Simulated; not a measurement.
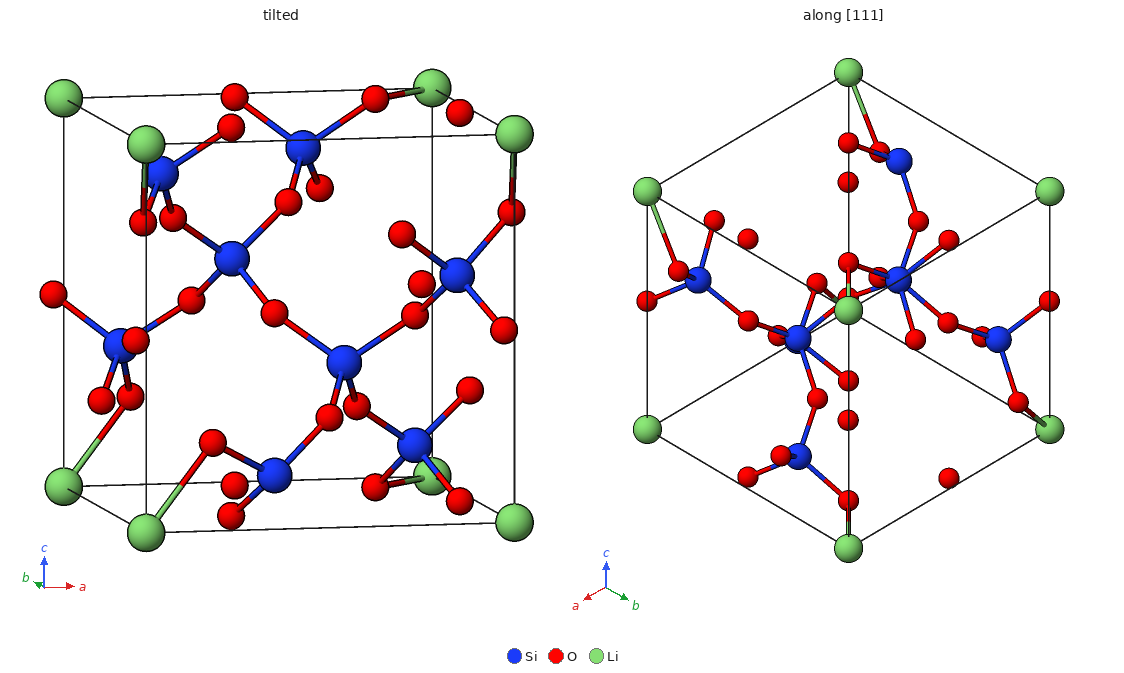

The crystal in a ball-and-stick representation, seen slightly off an axis and along [111]. One simulation cell is framed, with atoms on its boundary repeated.

Summary of the structure:

The material is LiSi8O16. Its symmetry is the lowest possible, P1. Atoms per cell: 25 (1 Li, 8 Si, 16 O). Each Si atom is coordinated by four O in a tetrahedral arrangement. Li is coordinated by three O in a distorted trigonal planar arrangement. The bonds build a three-dimensional framework.

Origin of the cell: a structure listed in the Materials Project, repeated into a supercell with a point defect put in. The atoms were relaxed in a fixed cell with DFT PBE, scalar-relativistic, plane waves, PAW.

Timing: the PBE relaxation behind this (25 atoms in its input) needed 21 s (wall time) on 8 threads of Arm Neoverse V1, with a peak memory of 0.92 GiB. The host was shared with other jobs. The program was a development build.
